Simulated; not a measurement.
## Cs$_{3}$Sb: a changed input and its effect

System: Cs$_{3}$Sb (4 atoms in the cell).
Method of run 1: DFT PBEsol, scalar-relativistic, plane waves, PAW, no spin polarisation.

The structure derives from a Materials Project entry. Text and figures count atoms from 1; the logs count them from 0 in places.

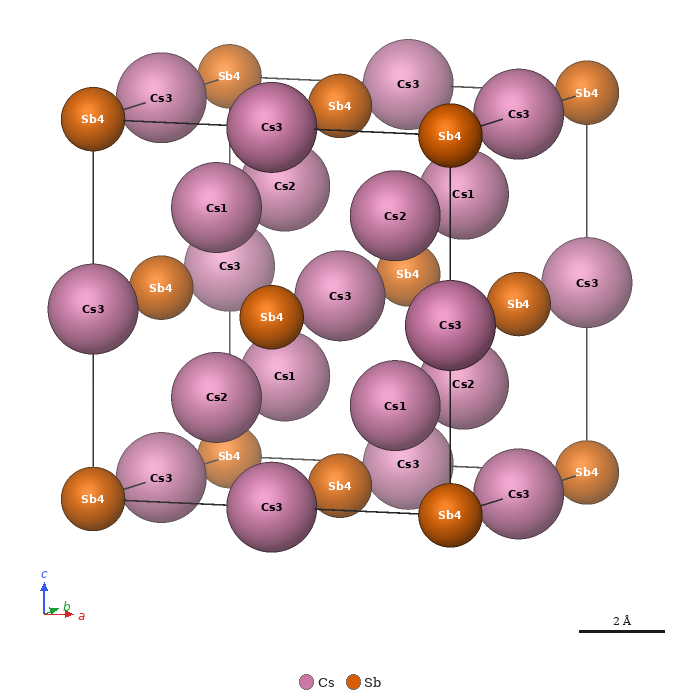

**Figure 1.** The structure as given in the input (spheres-only view of the cell 4 times as large as that of the calculation, set on its symmetry axes, seen slightly off an axis; atoms are numbered from 1 in the order of the input).

**Input, run 1**
```yaml
crystal:
  lattice:
    - [0.0, 4.5531612446, 4.5531612446]
    - [4.5531612446, 0.0, 4.5531612446]
    - [4.5531612446, 4.5531612446, 0.0]
  atoms:
    - { symbol: Cs, position: [0.75, 0.75, 0.75] }
    - { symbol: Cs, position: [0.25, 0.25, 0.25] }
    - { symbol: Cs, position: [0.5, 0.5, 0.5] }
    - { symbol: Sb, position: [0.0, 0.0, 0.0] }
basis:
  ecutwfc: 420
kpoints:
  mp_grid: { grid: [8, 8, 8] }
hamiltonian:
  xc: pbesol
scf:
  occupations: { method: gaussian, width: 0.05 }
output:
  forces: true
  stress: true
  eigenvalues: true
  populations: true
```

Command:
```bash
dft run input.yaml --threads 1 --pin off --max-ram 1331MiB --backend cpu --events-out ev --progress --plain --runs-dir out
```

Hardware: 1 thread of an Arm (aarch64) CPU, shared host.

**Output, shortened to warnings, some set-up lines, iterations and results (run 1)**
```
Basis set: ecut = 420 eV, 3695 PW (Γ), exchange–correlation on 90×90×90 points (8 copies of the dense FFT grid, shifted against one another)
Symmetry: 48 space group operations
k-points: 29 of 512
Initial density: superposition of atomic densities (neutral atoms: chi_scale 0, normalization atom), corrected by the library's trained network
[...]
SCF iter   1: F=—  HF=-23167.019380 eV  |F-HF|=—  |Δ(HF+E_count)|=         —  Δρ=1.67e-3  dr2=8.71e-3  ethr=1.77e-3  ⟨swp⟩=10.6  Hψ=4096  notcnv=0
SCF iter   2: F=—  HF=-23167.018934 eV  |F-HF|=—  |Δ(HF+E_count)|=   4.46e-4  Δρ=8.36e-4  dr2=2.09e-3  ethr=2.07e-5  ⟨swp⟩=2.4  Hψ=1417  notcnv=0  defer=8
SCF iter   3: F=—  HF=-23167.018680 eV  |F-HF|=—  |Δ(HF+E_count)|=   2.54e-4  Δρ=1.93e-4  dr2=1.02e-4  ethr=4.98e-6  ⟨swp⟩=2.2  Hψ=1106  notcnv=0  defer=9
SCF iter   4: F=—  HF=-23167.018693 eV  |F-HF|=—  |Δ(HF+E_count)|=   1.26e-5  Δρ=7.39e-5  dr2=4.36e-5  ethr=2.43e-7  ⟨swp⟩=2.7  Hψ=1412  notcnv=0  defer=9
SCF iter   5: F=—  HF=-23167.018724 eV  |F-HF|=—  |Δ(HF+E_count)|=   3.15e-5  Δρ=1.65e-5  dr2=6.24e-7  ethr=1.04e-7  ⟨swp⟩=2.0  Hψ=841  notcnv=0  defer=9
SCF iter   6: F=-23167.018725 eV  HF=-23167.018725 eV  |F-HF|=1.61e-8  |Δ(HF+E_count)|=   5.15e-7  Δρ=3.21e-6  dr2=2.26e-8  ethr=2.38e-10  ⟨swp⟩=11.6  Hψ=4042  notcnv=0
SCF 1 converged in 6 iterations: F = -23167.018725 eV  dr2 = 2.26e-8
SCF converged after 6 iterations
Free energy (F): -23167.018725 eV
Harris-Foulkes:  -23167.018725 eV  (|F-HF|=1.61e-8)
Internal energy: -23167.018725 eV  (E = F + TS)
E sigma→0 (E₀):  -23167.018725 eV
Fermi energy:    6.651764 eV
--- Per-component energies (eV) ---
  E_band       = -334.329111
  E_kinetic    = 635.747116
  E_local      = -2684.691181  (includes V_loc(G=0)·N_el)
  E_nonlocal   = 458.378052
  E_hartree    = 1147.003370
  E_xc         = -656.353828
  E_vxc        = -476.311984  (∫ρ·V_xc dr)
  E_paw        = -19451.359966  (= ΣΔE_a)
  E_vpaw       = -561.457488  (= ΣTr[D̂ρ^β])
  E_aug_tail   = -0.000006  (compensation charges beyond the density's cutoff)
  E_ewald      = -2616.506620
  E_core_change = 0.764337  (= ΣΔE_core)
  E_smearing   = -0.000000  (= −TS)
  E_closure    = -0.000000  (closes the sum)
  Σ components = -23167.018725   (vs F -23167.018725, Δ=0.00e0)
--- Forces (eV/Å), atoms counted from 1 ---
  atom   1  Cs     0.00000000    -0.00000000    -0.00000000
  atom   2  Cs     0.00000000    -0.00000000     0.00000000
  atom   3  Cs     0.00000000    -0.00000000    -0.00000000
  atom   4  Sb    -0.00000000     0.00000000    -0.00000000
  max |Σ_I F_I| component: 1.73e-17 eV/Å
--- Stress (GPa, compression-positive) ---
       -0.287358       0.000000      -0.000000
        0.000000      -0.287358      -0.000000
       -0.000000       0.000000      -0.287358
  P = ⅓ Tr σ = -0.2874 GPa (-2.874 kbar)
--- Löwdin populations: 4 sites ---
  site symbol       q [e]
     0     Cs      8.3828
     1     Cs      8.3828
     2     Cs      8.2580
     3     Sb     16.4808
  spilling = 0.011798 (of n_electrons = 42.000000)
```

The input of run 2 differs as follows (lines with − go, lines with + come):
```diff
-    - [0.0, 4.5531612446, 4.5531612446]
-    - [4.5531612446, 0.0, 4.5531612446]
-    - [4.5531612446, 4.5531612446, 0.0]
+    - [0.0, 4.5080429088, 4.5080429088]
+    - [4.5080429088, 0.0, 4.5080429088]
+    - [4.5080429088, 4.5080429088, 0.0]
-  xc: pbesol
+  xc: pbe
-  populations: true
```

Predict how the results change.

The total energies belong to different methods, so their difference says nothing on which is more stable or more accurate. The gap on the mesh goes from 0.76 to 0.99 eV. The pressure goes from −0.29 to 1.29 GPa. The volume per atom goes from 47.20 to 45.81 Å³. The functional changes from PBEsol to PBE. The SCF takes 7 iterations against 6. The plane waves at Γ go from 3695 to 3527.

**Output, shortened to warnings, some set-up lines, iterations and results (run 2)**
```
Basis set: ecut = 420 eV, 3527 PW (Γ), exchange–correlation on 90×90×90 points (8 copies of the dense FFT grid, shifted against one another)
Symmetry: 48 space group operations
k-points: 29 of 512
Initial density: superposition of atomic densities (neutral atoms: chi_scale 0, normalization atom), corrected by the library's trained network
[...]
SCF iter   1: F=—  HF=-23498.075833 eV  |F-HF|=—  |Δ(HF+E_count)|=         —  Δρ=1.10e-3  dr2=4.77e-3  ethr=1.77e-3  ⟨swp⟩=10.6  Hψ=4158  notcnv=0
SCF iter   2: F=—  HF=-23498.076458 eV  |F-HF|=—  |Δ(HF+E_count)|=   6.25e-4  Δρ=5.95e-4  dr2=1.37e-3  ethr=1.14e-5  ⟨swp⟩=2.3  Hψ=1397  notcnv=0  defer=5
SCF iter   3: F=—  HF=-23498.076271 eV  |F-HF|=—  |Δ(HF+E_count)|=   1.87e-4  Δρ=2.26e-4  dr2=2.76e-4  ethr=3.27e-6  ⟨swp⟩=2.0  Hψ=1189  notcnv=0  defer=10
SCF iter   4: F=—  HF=-23498.076215 eV  |F-HF|=—  |Δ(HF+E_count)|=   5.57e-5  Δρ=9.97e-5  dr2=3.74e-5  ethr=6.56e-7  ⟨swp⟩=2.0  Hψ=841  notcnv=0  defer=10
SCF iter   5: F=—  HF=-23498.076260 eV  |F-HF|=—  |Δ(HF+E_count)|=   4.43e-5  Δρ=2.78e-5  dr2=2.59e-6  ethr=8.90e-8  ⟨swp⟩=3.1  Hψ=1307  notcnv=0  defer=9
SCF iter   6: F=—  HF=-23498.076259 eV  |F-HF|=—  |Δ(HF+E_count)|=   3.96e-7  Δρ=1.19e-5  dr2=5.91e-7  ethr=6.18e-9  ⟨swp⟩=2.0  Hψ=812  notcnv=0  defer=9
SCF iter   7: F=-23498.076259 eV  HF=-23498.076259 eV  |F-HF|=1.72e-9  |Δ(HF+E_count)|=   8.27e-8  Δρ=1.44e-6  dr2=4.99e-9  ethr=2.38e-10  ⟨swp⟩=9.4  Hψ=3873  notcnv=0
SCF 1 converged in 7 iterations: F = -23498.076259 eV  dr2 = 4.99e-9
SCF converged after 7 iterations
Free energy (F): -23498.076259 eV
Harris-Foulkes:  -23498.076259 eV  (|F-HF|=1.72e-9)
Internal energy: -23498.076259 eV  (E = F + TS)
E sigma→0 (E₀):  -23498.076259 eV
Fermi energy:    7.182558 eV
--- Per-component energies (eV) ---
  E_band       = -318.030786
  E_kinetic    = 636.656008
  E_local      = -2640.462091  (includes V_loc(G=0)·N_el)
  E_nonlocal   = 453.533854
  E_hartree    = 1134.554940
  E_xc         = -662.836237
  E_vxc        = -477.803876  (∫ρ·V_xc dr)
  E_paw        = -19776.829040  (= ΣΔE_a)
  E_vpaw       = -559.064859  (= ΣTr[D̂ρ^β])
  E_aug_tail   = -0.000006  (compensation charges beyond the density's cutoff)
  E_ewald      = -2642.693687
  E_smearing   = -0.000000  (= −TS)
  E_closure    = -0.000000  (closes the sum)
  Σ components = -23498.076259   (vs F -23498.076259, Δ=0.00e0)
--- Forces (eV/Å), atoms counted from 1 ---
  atom   1  Cs     0.00000000     0.00000000    -0.00000000
  atom   2  Cs     0.00000000    -0.00000000    -0.00000000
  atom   3  Cs     0.00000000    -0.00000000     0.00000000
  atom   4  Sb    -0.00000000     0.00000000    -0.00000000
  max |Σ_I F_I| component: 1.85e-17 eV/Å
--- Stress (GPa, compression-positive) ---
        1.286654      -0.000000      -0.000000
       -0.000000       1.286654      -0.000000
        0.000000       0.000000       1.286654
  P = ⅓ Tr σ = 1.2867 GPa (12.867 kbar)
```

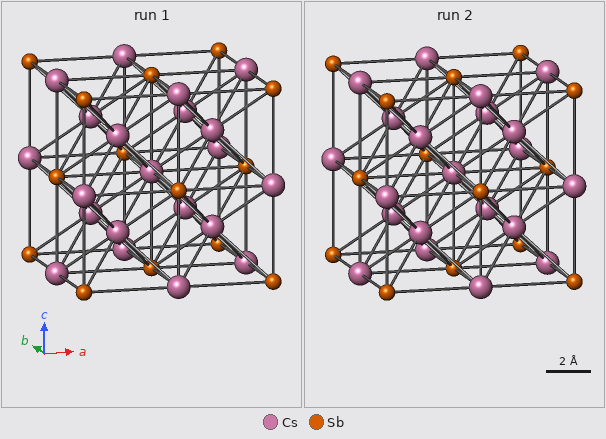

**Figure 2.** The two input geometries at one scale (ball-and-stick view of the cell 4 times as large as that of the calculation, set on its symmetry axes, seen slightly off an axis). No atom moves by more than 0.005 Å relative to the cell. The drawn cell changes as follows: a = b = c 9.106 → 9.016 Å (−1.0 %); the volume changes by −2.9 %. Among the contacts that change: Cs–Sb 4.553 → 4.508 Å, Cs–Sb 3.943 → 3.904 Å, Cs–Cs 3.943 → 3.904 Å.

**The two runs side by side**

```csv
quantity,run 1,run 2
outcome,converged,converged
free energy per atom (eV),−5791.7547,−5874.5191
gap on the mesh (eV),0.76,0.99
pressure (GPa),−0.29,1.29
volume per atom (Å³),47.20,45.81
largest force (eV/Å),0.000,0.000
SCF iterations,6,7
irreducible k-points,29,29
plane waves at Γ,3695,3527
wall time (shared host),13 s,11 s
```
